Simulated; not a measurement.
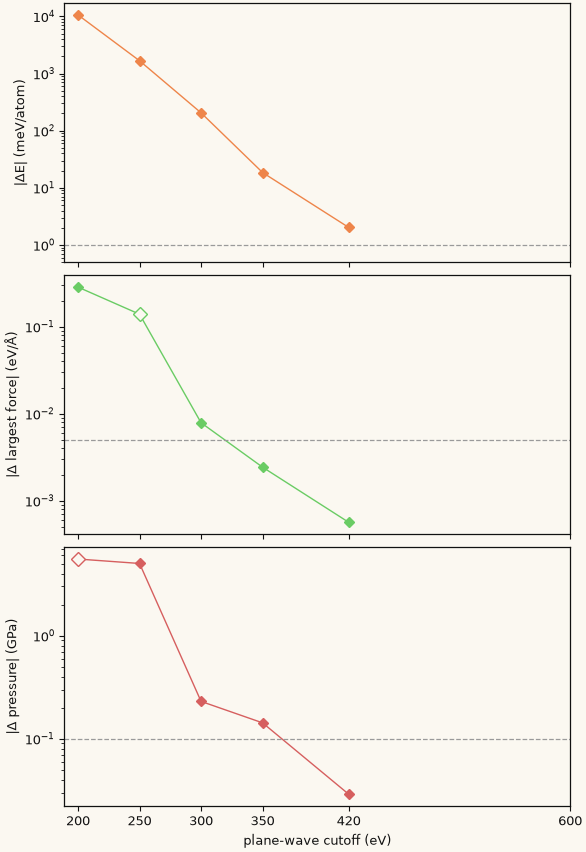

One cell, run at 6 values of the plane-wave cutoff (density cutoff scaled with it).
- system: CoSn₂ (P1, 6 atoms in the cell)
- method: DFT PBE, scalar-relativistic, plane waves, PAW; 8×8×6 k-mesh, Gaussian smearing of 0.1 eV, no spin polarisation
ΔE is the free energy less its value at the largest setting, 600 eV.
Dashed lines or grey bands mark the tolerance: 1 meV/atom, 0.005 eV/Å and 0.1 GPa.
On logarithmic panels, open markers lie below the reference value and filled ones above.
The pressure holds the program's Pulay correction for the finite basis; without it, low cutoffs would be much further off.
The atoms sit off their equilibrium sites.

What is enough for the free energy to 1 meV/atom?

Answer. The free energy at the last setting but one, 420 eV, is still more than 1 meV/atom from the largest setting's value, so the scan doesn't show it converged. It is off by 11000 meV/atom at 200 eV, 210 meV/atom at 300 eV and 2 meV/atom at 420 eV (always above it). The smaller bases give higher energies, which fall towards the limit as the basis grows.

And the largest force, to 0.005 eV/Å?

Answer. The largest force is within 0.005 eV/Å of the largest setting's value from 350 eV on. It is off by 0.29 eV/Å at 200 eV, 0.14 eV/Å at 250 eV and 0.0079 eV/Å at 300 eV.

How does the pressure behave (tolerance 0.1 GPa)?

Answer. The pressure is within 0.1 GPa of the largest setting's value from 420 eV on. It is off by 5.5 GPa at 200 eV, 0.23 GPa at 300 eV and 0.14 GPa at 350 eV.

Cost: 6 timed runs behind this (PBE single point; inputs of 6 atoms) needed 26 to 84 s of wall time each (median 43 s), on one thread of Intel Xeon 6975P-C (Granite Rapids). Launch command: `dft run input.yaml --threads 1 --pin off --max-ram 2560MiB --backend cpu --events-out ev --progress --plain --runs-dir out`. The hosts were shared, and the program was a development build.
